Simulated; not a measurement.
**Geometry relaxation of Ge**

System: Ge (Fd-3m, 2 atoms in the cell).
Method: DFT r2SCAN, scalar-relativistic, plane waves, PAW, no spin polarisation.

The structure derives from a Materials Project entry. Figures and captions count atoms from 1; the log counts them from 0 in places.

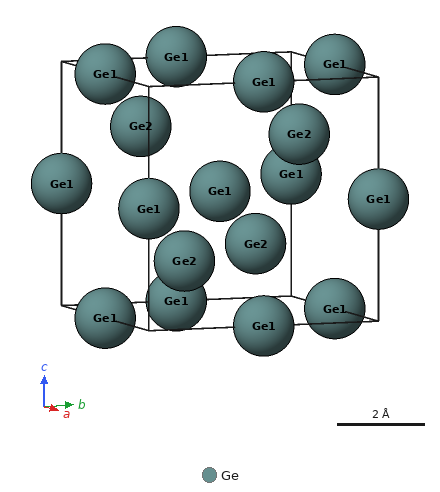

Fig. 1: The starting structure (spheres-only view of the cell 4 times as large as that of the calculation, set on its symmetry axes, seen slightly off an axis; atoms are numbered from 1 in the order of the input).

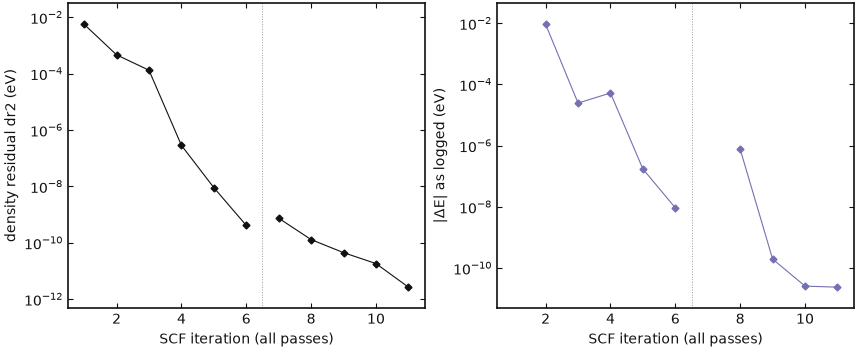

Fig. 2: Convergence of the self-consistent field: density residual dr2 and size of the energy change against the SCF iteration. The dotted lines part the SCF passes of the relaxation: geometry steps, rejected trials and re-solves on a re-selected basis. The passes take 6 and 5 iterations.

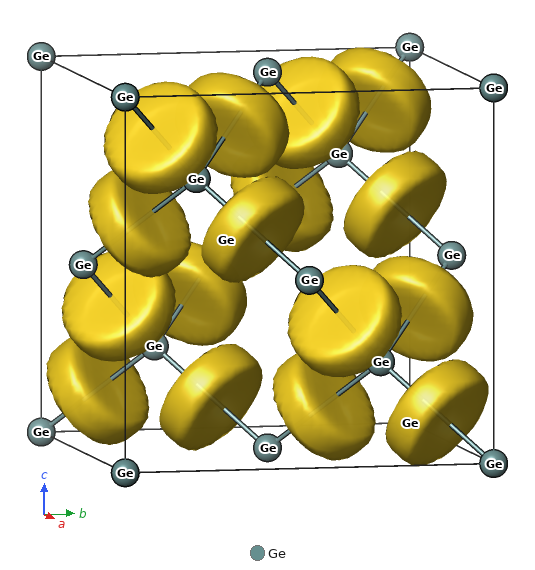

Fig. 3: Isosurface of the ELF at 0.55 (yellow), seen slightly off an axis. Core shells and regions of very low density are left out. Sticks mark near contacts. The outline is the cell set on symmetry axes. Values along some short contacts: In a PAW calculation such maps are meaningful between the atoms, not at the nuclei.

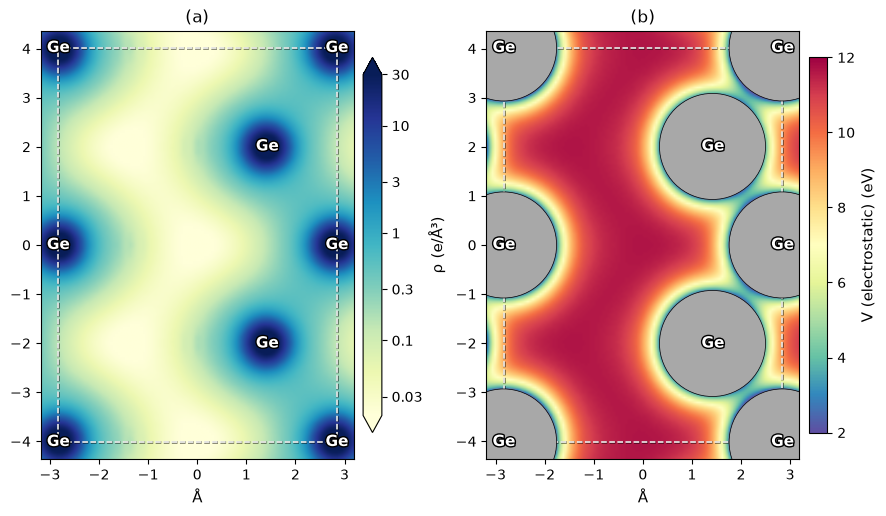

Fig. 4: (a) valence pseudo-density; (b) electrostatic potential energy of an electron on the (101) plane of the conventional cell. Grey discs, where drawn, cover atomic cores. Atoms in the plane: Ge. Ge–Ge (2.46 Å): the density is about 0.51 e/Å³ at the midpoint. Away from the nuclei the density in this plane falls to 0.02 e/Å³ at its lowest. Outside the cores the potential energy rises away from the atoms and is highest about 2.4 Å from the nearest atoms; outside the discs it spans about 9 eV, and its zero is arbitrary.

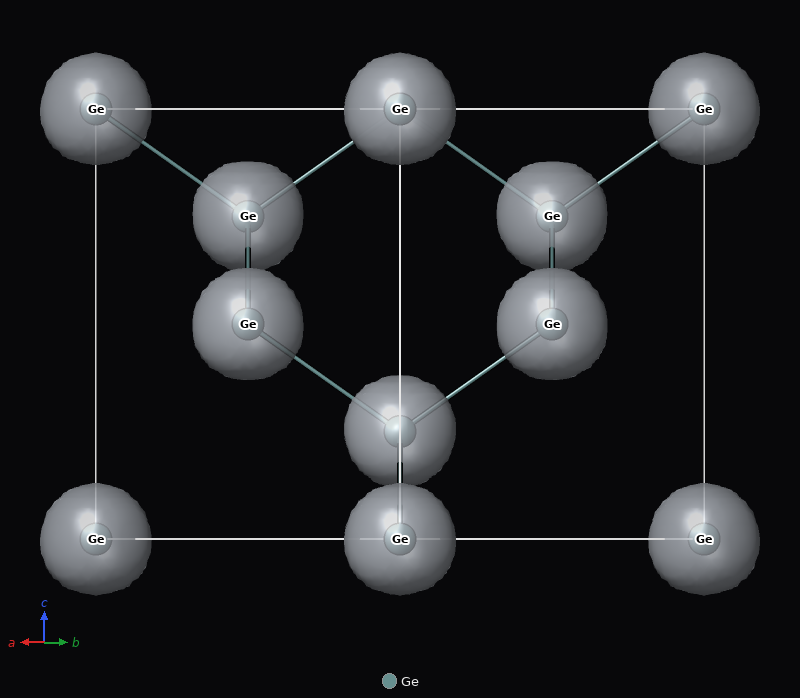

Fig. 5: Isosurface of the valence charge density (pseudo) at 1 e/Å³ (grey), seen along [110]. Sticks mark near contacts. The outline is the cell set on symmetry axes. At this value the density breaks into separate islands; it holds about 70 % of the electrons treated as valence (semicore included). It is pinched off along the Ge–Ge (2.46 Å) contacts. On the grid the lowest density along these lines, outside the cores, is 0.51 e/Å³ (Ge–Ge, 2.46 Å).

The input and output of the run follow.

## Input file
```yaml
crystal:
  lattice:
    - [0.0, 2.8374271074, 2.8374271074]
    - [2.8374271074, 0.0, 2.8374271074]
    - [2.8374271074, 2.8374271074, 0.0]
  atoms:
    - { symbol: Ge, position: [0.5, 0.5, 0.5] }
    - { symbol: Ge, position: [0.75, 0.75, 0.75] }
basis:
  ecutwfc: 500
kpoints:
  mp_grid: { grid: [12, 12, 12] }
hamiltonian:
  xc: r2scan
scf:
  occupations: { method: gaussian, width: 0.02 }
output:
  forces: true
  stress: true
  eigenvalues: true
  write_density: true
  write_potential: true
  elf: true
  volumetric_format: npy
relax:
  adjacent_minimum: "off"
  f_tol: 0.005
  max_steps: 80
  cell: { stress_tol: 0.05 }
```

Command:
```bash
dft run input.yaml --threads 1 --pin off --max-ram 2560MiB --backend cpu --events-out ev --progress --plain --runs-dir out
```

## What the program printed
```
Engine: dft, x86_64-unknown-linux-gnu
Pseudopotentials: kind: paw
Pseudopotential: Ge, paw, valence charge 14, recommended cutoff 500 eV (meta_gga), Ge.paw
Functional definition: r2SCAN
  parameter k0 = 0.174
  parameter k1 = 0.065
  parameter a1 = 4.9479
  exchange = r2scan_x(k0 = k0, k1 = k1, a1 = a1)
  correlation = r2scan_c
Crystal: 2 atoms, lattice volume = 45.688 Å³
Basis set: ecut = 500 eV, 1211 PW (Γ), exchange–correlation on 120×120×120 points (64 copies of the dense FFT grid, shifted against one another)
Bands: 18, of which v1, the nominal top of the filled ones, is band 14 counted from 1 (13 counted from 0)
Symmetry: 48 space group operations
Space group: Fd-3m (ITA 227), of the structure as read, at distance tolerance 3.6e-5 Å
k-points: 72 of 1728
Non-local potential: Ge, projectors of the file, l = 0: 2, l = 1: 2, l = 2: 3, l = 3: 1
PAW form: soft (Blöchl's): semilocal exchange-correlation on the pseudo side does not see the compensation charge
PAW frozen core: Ge, regenerated for the run's functional (the file was generated under x = pbe(κ = 0.804, μ = 0.2195149727645171), c = pbe(β = 0.06672455060314922))
PAW one-centre angular grid: Ge, 590 points (default); XC on 160 Gauss nodes
Initial density: superposition of atomic densities (neutral atoms: chi_scale 0, normalization atom), corrected by the library's trained network
Initial wavefunctions: pseudopotential atomic-orbital guess
Functional: x = r2scan, c = r2scan; τ floored in thin density (d = 2e-4 eV/Å³)
SCF iter   1: F=—  HF=-8605.804185 eV  |F-HF|=—  |Δ(HF+E_count)|=         —  Δρ=6.26e-3  dr2=5.61e-3  dr2_τ=4.37e-3  ethr=1.77e-3  ⟨swp⟩=6.0  Hψ=6032  notcnv=0
preconditioner: auto → none  [insulator: Δε(μ)=0.304 eV  Ē_g=24.398 eV  σ=0.020 eV  W_gap=1.00  n_scr=14 (ndim 8)  ℏωp=29.1 eV  f_vac=0.081  D(μ)=0.00/eV (n_scr^D=0)  ε∞_Penn≈2.4]
SCF iter   2: F=—  HF=-8605.813406 eV  |F-HF|=—  |Δ(HF+E_count)|=   9.22e-3  Δρ=1.38e-3  dr2=4.63e-4  dr2_τ=2.25e-5  ethr=2.01e-5  ⟨swp⟩=2.5  Hψ=3204  notcnv=0
SCF iter   3: F=—  HF=-8605.813431 eV  |F-HF|=—  |Δ(HF+E_count)|=   2.46e-5  Δρ=9.71e-4  dr2=1.32e-4  dr2_τ=1.67e-6  ethr=1.65e-6  ⟨swp⟩=2.0  Hψ=2142  notcnv=0
SCF iter   4: F=—  HF=-8605.813483 eV  |F-HF|=—  |Δ(HF+E_count)|=   5.24e-5  Δρ=3.29e-5  dr2=2.85e-7  dr2_τ=1.76e-8  ethr=4.70e-7  ⟨swp⟩=2.1  Hψ=1502  notcnv=0
SCF iter   5: F=—  HF=-8605.813483 eV  |F-HF|=—  |Δ(HF+E_count)|=   1.72e-7  Δρ=6.53e-6  dr2=8.99e-9  dr2_τ=1.83e-10  ethr=1.02e-9  ⟨swp⟩=2.0  Hψ=2304  notcnv=0
SCF iter   6: F=-8605.813483 eV  HF=-8605.813483 eV  |F-HF|=3.82e-10  |Δ(HF+E_count)|=   9.22e-9  Δρ=1.21e-6  dr2=4.11e-10  dr2_τ=2.43e-11  ethr=3.21e-11  ⟨swp⟩=4.8  Hψ=6295  notcnv=0
SCF 1 converged in 6 iterations: F = -8605.813483 eV  dr2 = 4.11e-10
  greatest PAW one-centre occupation: 0.998 electrons in one spin orbital (limit 2), on the Ge atom at site 1 (counted from 0), in its partial waves of l = 2
relax step   1: F+E_penalty+E_count = -8605.81348321 eV  Δ(F+E_penalty+E_count) = +0.000e0 eV  max|allowed force component| = 4.626e-18 eV/Å  Δτ_max = 0.0000 Å  P = +0.009 GPa  Ω = 45.688 Å³  (6 SCF iters, dr2 threshold 1.00e-7 eV, accepted)
Initial density: handed on by an earlier stage of this run
Initial wavefunctions: pseudopotential atomic-orbital guess (no wavefunctions were taken with the density)
iter 1 solved again at ethr=1.54e-7 eV; its pass at ethr=3.10e-3 eV (dr2=4.31e-5 eV) is discarded
SCF iter   1: F=—  HF=-8605.813482 eV  |F-HF|=—  |Δ(HF+E_count)|=         —  Δρ=1.61e-6  dr2=7.41e-10  dr2_τ=2.24e-11  ethr=1.54e-7  ⟨swp⟩=3.0  Hψ=9147  notcnv=0
eigensolver tolerance schedule: the retry pair's looser diagonalisation over-reported the residual by 58257.20 of it (diagonalisation noise at an unbounded share of the residual, at the tolerance the schedule requests for it); recorded, not acted on — ethr = c·dr2/N_el stays at c = 1.0e-1
preconditioner: auto → none  [insulator: Δε(μ)=0.355 eV  Ē_g=24.250 eV  σ=0.020 eV  W_gap=1.00  n_scr=14 (ndim 8)  ℏωp=29.1 eV  f_vac=0.074  D(μ)=0.00/eV (n_scr^D=0)  ε∞_Penn≈2.4]
SCF iter   2: F=—  HF=-8605.813483 eV  |F-HF|=—  |Δ(HF+E_count)|=   7.59e-7  Δρ=8.94e-7  dr2=1.29e-10  dr2_τ=1.01e-11  ethr=2.65e-12  ⟨swp⟩=3.0  Hψ=3159  notcnv=0
SCF iter   3: F=—  HF=-8605.813483 eV  |F-HF|=—  |Δ(HF+E_count)|=  1.95e-10  Δρ=5.13e-7  dr2=4.44e-11  dr2_τ=1.66e-12  ethr=1.00e-12  ⟨swp⟩=2.0  Hψ=2016  notcnv=0
SCF iter   4: F=—  HF=-8605.813483 eV  |F-HF|=—  |Δ(HF+E_count)|=  2.55e-11  Δρ=2.85e-7  dr2=1.82e-11  dr2_τ=4.53e-13  ethr=1.00e-12  ⟨swp⟩=5.2  Hψ=5725  notcnv=0
SCF iter   5: F=-8605.813483 eV  HF=-8605.813483 eV  |F-HF|=1.46e-11  |Δ(HF+E_count)|=  2.36e-11  Δρ=1.12e-7  dr2=2.65e-12  dr2_τ=1.05e-14  ethr=1.00e-12  ⟨swp⟩=5.0  Hψ=4995  notcnv=0
SCF 2 converged in 5 iterations: F = -8605.813483 eV  dr2 = 2.65e-12
relax step   2: F+E_penalty+E_count = -8605.81348321 eV  Δ(F+E_penalty+E_count) = -9.277e-11 eV  max|allowed force component| = 9.252e-18 eV/Å  Δτ_max = 0.0000 Å  P = +0.009 GPa  Ω = 45.688 Å³  stress off target by 8.77e-3 GPa  SCF on the basis re-selected at this cell (its energy is not comparable with the rows above)  (5 SCF iters)
basis re-selected at this cell: Δ(F+E_penalty+E_count) = -9.277e-11 eV, ΔP = -0.000 GPa vs the last step (what re-selecting the basis moved, of the pressure what is left beyond the Pulay correction that the steps carried, after the strain that the cell walked since its last selection, with what the two solves' SCF thresholds leave and, on support functions, any second-order correction that the steps lacked; it is no measure of the basis error at this ecutwfc). This SCF's stress stands 8.77e-3 GPa from its target on what of the cell is left free (relax.cell.stress_tol is 5.00e-2 GPa) and its largest allowed force component is 9.25e-18 eV/Å (relax.f_tol is 5.00e-3 eV/Å): within both
SCF converged after 5 iterations
Free energy (F): -8605.813483 eV
Harris-Foulkes:  -8605.813483 eV  (|F-HF|=1.46e-11)
Internal energy: -8605.813483 eV  (E = F + TS)
E sigma→0 (E₀):  -8605.813483 eV
Fermi energy:    8.436473 eV
--- Per-component energies (eV) ---
  E_band       = -320.612719
  E_kinetic    = 221.953626
  E_local      = -4957.001454  (includes V_loc(G=0)·N_el)
  E_nonlocal   = 839.938463
  E_hartree    = 2176.930738
  E_xc         = -138.187141
  E_vxc        = -135.794398  (∫ρ·V_xc dr)
  E_paw        = -4068.207487  (= ΣΔE_a)
  E_vpaw       = -651.200142  (= ΣTr[D̂ρ^β])
  E_aug_tail   = 0.000037  (compensation charges beyond the density's cutoff)
  E_vtau       = 7.629528  (kinetic-family band-sum trace: ∫τ·v_τ [+ j·A + Jᵃ·Aᵃ] dr)
  E_ewald      = -2679.068733
  E_core_change = -2.171532  (= ΣΔE_core)
  E_smearing   = -0.000000  (= −TS)
  E_closure    = 0.000000  (closes the sum)
  Σ components = -8605.813483   (vs F -8605.813483, Δ=0.00e0)
--- Forces (eV/Å), atoms counted from 1 ---
  atom   1  Ge     0.00000000     0.00000000     0.00000000
  atom   2  Ge     0.00000000     0.00000000     0.00000000
  max |Σ_I F_I| component: 1.85e-16 eV/Å
--- Stress (GPa, compression-positive) ---
        0.008766       0.000000      -0.000000
        0.000000       0.008766       0.000000
        0.000000       0.000000       0.008766
  P = ⅓ Tr σ = 0.0088 GPa (0.088 kbar)
--- Band table (eV; the first three rows and the last of 72) ---
  k-point 0: bands = ["-17.1456", "-17.1456", "-17.1456", "-17.1068", "-17.1068", "-16.8916", "-16.8916", "-16.8916", "-16.8735", "-16.8735", "-4.9706", "8.2582", "8.2582", "8.2582", "8.6135", "10.9808", "10.9808", "10.9808"]
  k-point 1: bands = ["-17.1500", "-17.1500", "-17.1445", "-17.1009", "-17.1009", "-16.8974", "-16.8974", "-16.8930", "-16.8686", "-16.8686", "-4.8822", "6.7767", "8.0855", "8.0855", "9.4698", "11.2124", "11.2124", "11.4238"]
  k-point 2: bands = ["-17.1577", "-17.1577", "-17.1412", "-17.0889", "-17.0889", "-16.9071", "-16.9071", "-16.8968", "-16.8610", "-16.8610", "-4.6203", "5.0635", "7.7161", "7.7161", "9.4666", "11.7030", "11.7030", "12.7481"]
  k-point 71: bands = ["-17.1944", "-17.1944", "-17.0483", "-17.0483", "-16.9959", "-16.9959", "-16.9628", "-16.9628", "-16.8217", "-16.8217", "-0.8172", "-0.8172", "4.2490", "4.2490", "12.9221", "12.9221", "13.3163", "13.3163"]
--- Relaxed structure (1 steps of the walk, 1 accepted, 1 SCFs on fresh bases) ---
  F+E_penalty+E_count = -8605.81348321 eV   max|allowed force component| = 9.252e-18 eV/Å   (the final SCF, on the basis selected at the relaxed cell)
  cell:  # Å, volume = 45.6882 Å³
    - [0.0, 2.8374271074, 2.8374271074]
    - [2.8374271074, 0.0, 2.8374271074]
    - [2.8374271074, 2.8374271074, 0.0]
  atoms:
    - { symbol: Ge, position: [0.5, 0.5, 0.5] }
    - { symbol: Ge, position: [0.75, 0.75, 0.75] }
```

## Trajectory as extended XYZ (Å, eV, eV/Å), 2 frames, from step=1 to step=2
```
2
Lattice="0.0000 2.8374 2.8374 2.8374 0.0000 2.8374 2.8374 2.8374 0.0000" Properties=species:S:1:pos:R:3:forces:R:3 step=1 energy=-8605.81348 pressure_GPa=0.01
Ge    2.8374    2.8374    2.8374    0.0000   0.0000   0.0000
Ge    4.2561    4.2561    4.2561    0.0000   0.0000   0.0000
2
Lattice="0.0000 2.8374 2.8374 2.8374 0.0000 2.8374 2.8374 2.8374 0.0000" Properties=species:S:1:pos:R:3:forces:R:3 step=2 energy=-8605.81348 pressure_GPa=0.01
Ge    2.8374    2.8374    2.8374    0.0000   0.0000   0.0000
Ge    4.2561    4.2561    4.2561    0.0000   0.0000   0.0000
```

## Results in brief

- outcome: converged
- space group (tolerance 0.01 Å): Fd-3m (227)
- electrons treated: 28
- free energy: −8605.8135 eV
- Fermi energy: 8.436 eV
- gap on the k-point mesh: 0.36 eV
- pressure: 0.01 GPa
- final volume: 45.69 Å³
- largest force (length of the vector) at the end: under 0.001 eV/Å
- final cell: a = 4.013 Å, b = 4.013 Å, c = 4.013 Å, α = 60.00°, β = 60.00°, γ = 60.00°
- hardware: 1 thread of Intel Xeon (Sapphire Rapids), 64 GiB of memory available, shared host
- wall time: 10 s
- peak memory: 0.55 GiB
